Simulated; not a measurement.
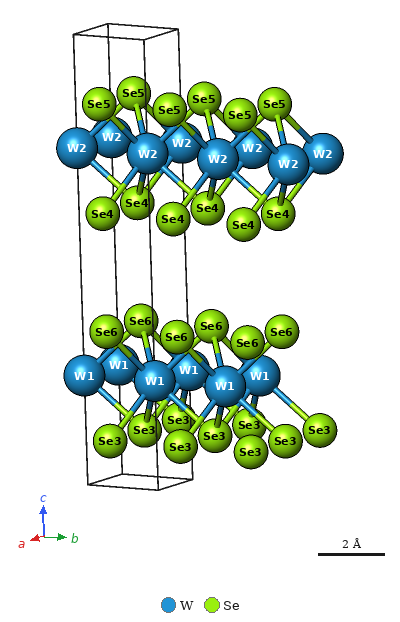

**Figure 1.** The input geometry (ball-and-stick view of the cell of the calculation, set on other vectors, repeated 2 × 3 × 1, seen slightly off an axis; atoms are numbered from 1 in the order of the input). An atom can appear more than once, as a periodic image. Near neighbours in the periodic cell (some may lie outside the picture): W has 6 Se at 2.53 Å; Se has 3 W at 2.53 Å.

## Single-point calculation of WSe2

System: WSe2 (P1, 6 atoms in the cell).
Method: DFT PBE+D3(BJ), scalar-relativistic, plane waves, PAW, PAW set soft_1, no spin polarisation.

The structure derives from a Materials Project entry. Figures and captions count atoms from 1; the log counts them from 0 in places.

Output
```
Engine: dft, aarch64-unknown-linux-gnu
Pseudopotentials: kind: paw
Pseudopotential: W, paw, valence charge 14, recommended cutoff 420 eV (normal), [file]
Pseudopotential: Se, paw, valence charge 16, recommended cutoff 420 eV (normal), [file]
Functional definition: PBE
  parameter kappa = 0.804
  parameter beta = 0.06672455060314922
  exchange = pbe_x(kappa = kappa, mu = beta*pi^2/3)
  correlation = pbe_c(beta = beta)
Crystal: 6 atoms, lattice volume = 130.463 Å³
Basis set: ecut = 420 eV, 2599 PW (Γ), exchange–correlation on 48×48×192 points (8 copies of the dense FFT grid, shifted against one another)
Bands: 56, of which v1, the nominal top of the filled ones, is band 46 counted from 1 (45 counted from 0)
Symmetry: 1 space group operations
Space group: P1 (ITA 1), of the structure as read, at distance tolerance 5.1e-5 Å
k-points: 82 of 162 (time reversal used)
Non-local potential: W, projectors of the file, l = 0: 3, l = 1: 2, l = 2: 2, l = 3: 1
Non-local potential: Se, projectors of the file, l = 0: 2, l = 1: 2, l = 2: 3, l = 3: 1
PAW form: soft (Blöchl's): semilocal exchange-correlation on the pseudo side does not see the compensation charge
PAW one-centre angular grid: W, 590 points (default); XC on 64 Gauss nodes
PAW one-centre angular grid: Se, 590 points (default); XC on 64 Gauss nodes
Initial density: superposition of atomic densities (chi_scale 0.1, normalization cell, long waves kept (reshape's long-wave potential 0.05 eV rms))
Initial wavefunctions: pseudopotential atomic-orbital guess
Functional: x = pbe(κ = 0.804, μ = 0.2195149727645171), c = pbe(β = 0.06672455060314922)
SCF iter   1: F=—  HF=-42655.150635 eV  |F-HF|=—  |Δ(HF+E_count)|=         —  Δρ=3.49e-2  dr2=5.97e0  ethr=3.10e-3  ⟨swp⟩=6.9  Hψ=17058  notcnv=0  defer=4
preconditioner: auto → Resta (q_TF=auto, 2.574 Å⁻¹)  ε∞=5.8  [insulator: Δε(μ)=1.201 eV  Ē_g=8.938 eV  σ=0.050 eV  W_gap=1.00  n_scr=46 (ndim 8)  ℏωp=19.5 eV  f_vac=0.106  D(μ)=0.00/eV (n_scr^D=0)  ε∞_Penn≈5.8]
SCF iter   2: F=—  HF=-42654.297653 eV  |F-HF|=—  |Δ(HF+E_count)|=   8.53e-1  Δρ=2.21e-2  dr2=8.66e-1  ethr=3.10e-3  ⟨swp⟩=2.6  Hψ=6402  notcnv=0  defer=216
SCF iter   3: F=—  HF=-42654.105970 eV  |F-HF|=—  |Δ(HF+E_count)|=   1.92e-1  Δρ=8.75e-3  dr2=3.04e-1  ethr=9.41e-4  ⟨swp⟩=2.1  Hψ=6167  notcnv=0  defer=216
SCF iter   4: F=—  HF=-42654.053670 eV  |F-HF|=—  |Δ(HF+E_count)|=   5.23e-2  Δρ=2.47e-3  dr2=1.29e-2  ethr=3.30e-4  ⟨swp⟩=2.3  Hψ=6176  notcnv=0  defer=216
SCF iter   5: F=—  HF=-42654.056096 eV  |F-HF|=—  |Δ(HF+E_count)|=   2.43e-3  Δρ=1.07e-3  dr2=3.03e-3  ethr=1.40e-5  ⟨swp⟩=2.0  Hψ=8969  notcnv=0  defer=216
SCF iter   6: F=—  HF=-42654.057858 eV  |F-HF|=—  |Δ(HF+E_count)|=   1.76e-3  Δρ=4.68e-4  dr2=3.59e-4  ethr=3.29e-6  ⟨swp⟩=2.0  Hψ=7944  notcnv=0  defer=216
SCF iter   7: F=—  HF=-42654.058537 eV  |F-HF|=—  |Δ(HF+E_count)|=   6.79e-4  Δρ=1.15e-4  dr2=2.36e-5  ethr=3.90e-7  ⟨swp⟩=2.1  Hψ=5863  notcnv=0  defer=216
SCF iter   8: F=—  HF=-42654.058569 eV  |F-HF|=—  |Δ(HF+E_count)|=   3.19e-5  Δρ=5.97e-5  dr2=1.87e-5  ethr=2.56e-8  ⟨swp⟩=2.0  Hψ=8045  notcnv=0  defer=216
SCF iter   9: F=—  HF=-42654.058574 eV  |F-HF|=—  |Δ(HF+E_count)|=   4.28e-6  Δρ=2.33e-5  dr2=3.33e-6  ethr=2.04e-8  ⟨swp⟩=2.0  Hψ=5513  notcnv=0  defer=216
SCF iter  10: F=—  HF=-42654.058575 eV  |F-HF|=—  |Δ(HF+E_count)|=   1.26e-6  Δρ=9.15e-6  dr2=2.72e-7  ethr=3.62e-9  ⟨swp⟩=2.0  Hψ=5523  notcnv=0  defer=216
SCF iter  11: F=-42654.058575 eV  HF=-42654.058575 eV  |F-HF|=3.35e-8  |Δ(HF+E_count)|=   1.31e-7  Δρ=2.65e-6  dr2=4.11e-8  ethr=1.09e-10  ⟨swp⟩=16.4  Hψ=33432  notcnv=0
SCF 1 converged in 11 iterations: F = -42654.058575 eV  dr2 = 4.11e-8
  greatest PAW one-centre occupation: 1.000 electrons in one spin orbital (limit 2), on the Se atom at site 4 (counted from 0), in its partial waves of l = 2
```

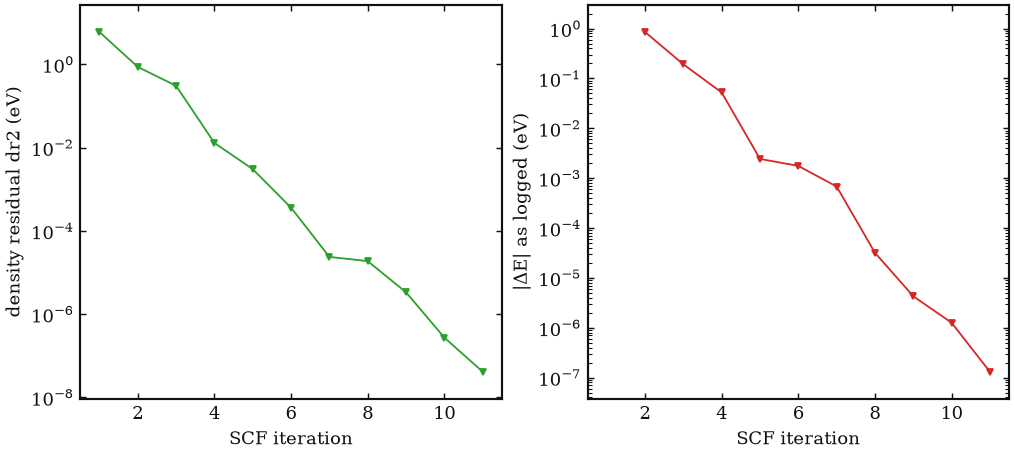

**Figure 2.** Convergence of the self-consistent field: density residual dr2 and size of the energy change against the SCF iteration. The residual falls at every step.

```
SCF converged after 11 iterations
Free energy (F): -42654.058575 eV
Harris-Foulkes:  -42654.058575 eV  (|F-HF|=3.35e-8)
Internal energy: -42654.058575 eV  (E = F + TS)
E sigma→0 (E₀):  -42654.058575 eV
Fermi energy:    11.832620 eV
--- Per-component energies (eV) ---
  E_band       = -1824.760737
  E_kinetic    = 1289.579632
  E_local      = -13709.739278  (includes V_loc(G=0)·N_el)
  E_nonlocal   = -1467.669332
  E_hartree    = 6982.631434
  E_xc         = -877.665439
  E_vxc        = -826.875158  (∫ρ·V_xc dr)
  E_paw        = -25674.992222  (= ΣΔE_a)
  E_vpaw       = -1075.320650  (= ΣTr[D̂ρ^β])
  E_aug_tail   = -0.001219  (compensation charges beyond the density's cutoff)
  E_ewald      = -9193.608065
  E_disp       = -2.594086  (pairwise vdW)
  E_smearing   = -0.000000  (= −TS)
  E_closure    = 0.000000  (closes the sum)
  Σ components = -42654.058575   (vs F -42654.058575, Δ=0.00e0)
--- Forces (eV/Å), atoms counted from 1 ---
  atom   1  W      0.00411715     0.00196008     0.02547294
  atom   2  W     -0.00324533    -0.00223163    -0.02154708
  atom   3  Se     0.01174138     0.00802481     0.10346502
  atom   4  Se     0.00108682     0.00003282    -0.00275835
  atom   5  Se    -0.01423129    -0.00746690    -0.10622706
  atom   6  Se     0.00053019    -0.00031899     0.00159498
  max |Σ_I F_I| component: 1.09e-6 eV/Å
--- Stress (GPa, compression-positive) ---
       -0.000501       0.036028      -0.086776
        0.036028       0.011728      -0.050879
       -0.086776      -0.050879      -0.707268
  P = ⅓ Tr σ = -0.2320 GPa (-2.320 kbar)
--- Band table (eV; the first three rows and the last of 82) ---
  k-point 0: bands = ["-62.8698", "-62.8643", "-36.4429", "-36.4428", "-36.4370", "-36.4369", "-36.4365", "-36.4364", "-36.4305", "-36.4305", "-36.4120", "-36.4118", "-36.4067", "-36.4066", "-36.4058", "-36.4057", "-36.4008", "-36.4007", "-36.3993", "-36.3941", "-36.3930", "-36.3882", "-27.1349", "-27.1292", "-26.9879", "-26.9876", "-26.9825", "-26.9824", "-3.7886", "-3.6889", "-2.5864", "-2.4138", "4.5190", "5.1134", "8.0645", "8.8092", "8.8109", "8.8165", "8.8181", "9.6979", "9.9406", "9.9447", "9.9511", "9.9552", "10.2828", "11.1458", "14.0800", "14.0903", "14.1044", "14.1339", "14.2306", "14.2676", "14.2797", "14.2977", "15.7784", "16.5218"]
  k-point 1: bands = ["-62.8698", "-62.8643", "-36.4429", "-36.4428", "-36.4370", "-36.4369", "-36.4365", "-36.4364", "-36.4305", "-36.4305", "-36.4120", "-36.4118", "-36.4067", "-36.4066", "-36.4058", "-36.4057", "-36.4008", "-36.4007", "-36.3993", "-36.3941", "-36.3930", "-36.3882", "-27.1349", "-27.1292", "-26.9879", "-26.9876", "-26.9825", "-26.9824", "-3.7459", "-3.7376", "-2.5028", "-2.4923", "4.7701", "4.7999", "8.7060", "8.7645", "8.8079", "8.8098", "8.8176", "8.8200", "9.9368", "9.9418", "9.9540", "9.9590", "10.8679", "10.9130", "14.0686", "14.0827", "14.1277", "14.1524", "14.2057", "14.2388", "14.2930", "14.3153", "16.1470", "16.1515"]
  k-point 2: bands = ["-62.8685", "-62.8631", "-36.4429", "-36.4423", "-36.4369", "-36.4365", "-36.4364", "-36.4359", "-36.4305", "-36.4300", "-36.4121", "-36.4119", "-36.4069", "-36.4067", "-36.4060", "-36.4058", "-36.4010", "-36.4008", "-36.3990", "-36.3939", "-36.3928", "-36.3879", "-27.1291", "-27.1233", "-27.0164", "-27.0112", "-26.9945", "-26.9890", "-3.6016", "-3.5022", "-2.4867", "-2.3215", "4.7586", "5.3529", "7.8857", "8.2644", "8.2755", "8.9314", "8.9904", "8.9983", "9.6371", "9.6484", "9.7700", "10.2486", "10.3314", "10.9697", "13.4258", "13.7086", "13.8287", "13.8892", "14.0037", "14.0504", "14.3984", "14.4370", "16.6741", "17.4040"]
  k-point 81: bands = ["-62.8588", "-62.8534", "-36.4426", "-36.4385", "-36.4366", "-36.4361", "-36.4326", "-36.4321", "-36.4302", "-36.4262", "-36.4136", "-36.4128", "-36.4084", "-36.4074", "-36.4073", "-36.4065", "-36.4025", "-36.4015", "-36.3970", "-36.3918", "-36.3908", "-36.3858", "-27.2191", "-27.2138", "-27.0836", "-27.0778", "-27.0621", "-27.0566", "-1.6563", "-1.6325", "-1.4553", "-1.4334", "4.8648", "4.8850", "5.8676", "5.8992", "6.8628", "6.9532", "7.9311", "7.9674", "8.7517", "8.9125", "9.0604", "9.1993", "10.5959", "10.6523", "13.4934", "13.5216", "14.0269", "14.0717", "14.7020", "14.9277", "14.9919", "15.1182", "15.8844", "16.0915"]
```

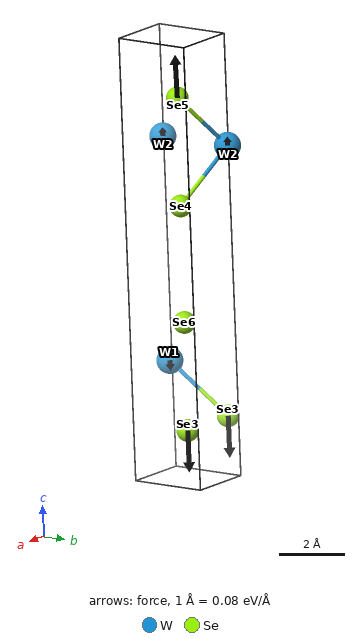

**Figure 3.** Forces on the atoms as black arrows (ball-and-stick view of the cell of the calculation, set on other vectors, seen slightly off an axis; atoms are numbered from 1 in the order of the input); the smallest are left out. The largest act on Se5 (0.11 eV/Å); Se3 (0.10 eV/Å). The geometry is not a stationary point of this energy.

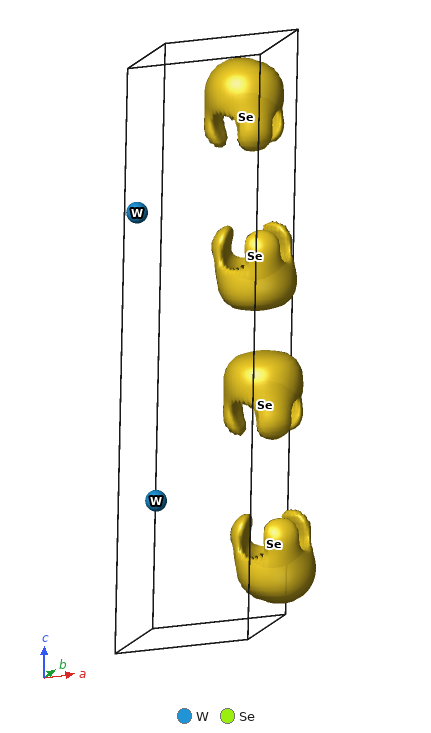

**Figure 4.** Isosurface of the electron localisation function at 0.75 (yellow), seen slightly off an axis. Only the valence region is drawn (cores and ρ < 0.01 e/Å³ removed). Sticks mark near contacts. The outline is the cell set on symmetry axes. Values along some short contacts: W–Se (2.53 Å): the ELF is about 0.55 at the midpoint. The plotted fields are those of the smooth pseudo-waves, so they aren't physical inside the PAW spheres.

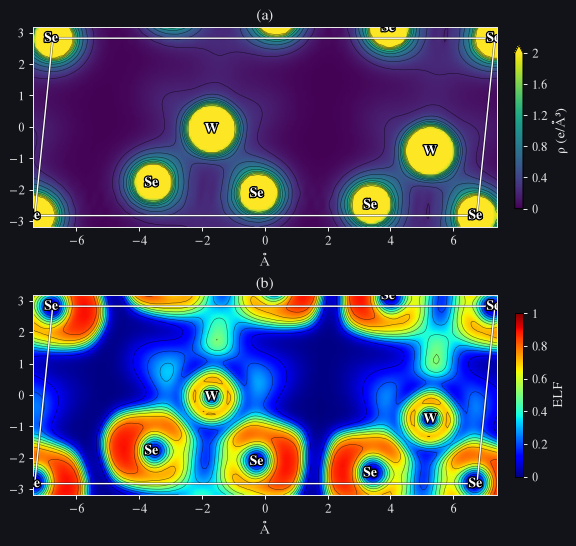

**Figure 5.** (a) valence pseudo-density; (b) electron localisation function on the (11̄0) plane of the conventional cell. The section cuts through W and Se sites. W–Se (2.53 Å): ρ is about 0.55 e/Å³ halfway; the ELF is about 0.55 at the midpoint. Away from the nuclei the density in this plane falls to 0.008 e/Å³ at its lowest. The strong features right at W lie inside the PAW spheres (semicore, d or f shells) and say nothing about bonding.

The run was set up as follows.

The input
```yaml
crystal:
  lattice:
    - [-3.2789854852, 0.0, 0.0]
    - [-1.6394927426, -2.8396847288, 0.0]
    - [-1.0929951617, -0.9465615763, 14.0112373504]
  atoms:
    - { symbol: W, position: [-0.125, -0.25, 0.75] }
    - { symbol: W, position: [-0.0416666667, -0.0833333333, 0.25] }
    - { symbol: Se, position: [0.1882872623, 0.0432411913, 0.8702764262] }
    - { symbol: Se, position: [0.2716205956, 0.2099078579, 0.3702764262] }
    - { symbol: Se, position: [0.3117127377, 0.2900921421, 0.1297235738] }
    - { symbol: Se, position: [0.2283794044, 0.1234254754, 0.6297235738] }
basis:
  ecutwfc: 420
kpoints:
  mp_grid: { grid: [9, 9, 2] }
hamiltonian:
  xc: pbe
  pseudopotentials: { kind: paw, paw: { folder: soft_1 } }
  dispersion: d3bj
scf:
  occupations: { method: gaussian, width: 0.05 }
output:
  forces: true
  stress: true
  eigenvalues: true
  write_density: true
  write_potential: true
  elf: true
  volumetric_format: npy
```

Launch command:
```bash
dft run input.yaml --threads 2 --pin off --max-ram 4096MiB --backend cpu --events-out ev --progress --plain --runs-dir out
```

Key numbers

| quantity | value |
| --- | --- |
| outcome | converged |
| space group (tolerance 0.01 Å) | P1 (1) |
| electrons treated | 92 |
| free energy | −42654.0586 eV |
| Fermi energy | 11.833 eV |
| gap on the k-point mesh | 1.37 eV |
| pressure | −0.23 GPa |
| largest force (length of the vector) | 0.107 eV/Å |
| hardware | 2 threads of Arm Neoverse N1, 98 GiB of memory available, shared host |
| wall time | 78 s (CPU time 2.5 min) |
| peak memory | 0.66 GiB |

Spin–orbit coupling is left out, which matters for W.
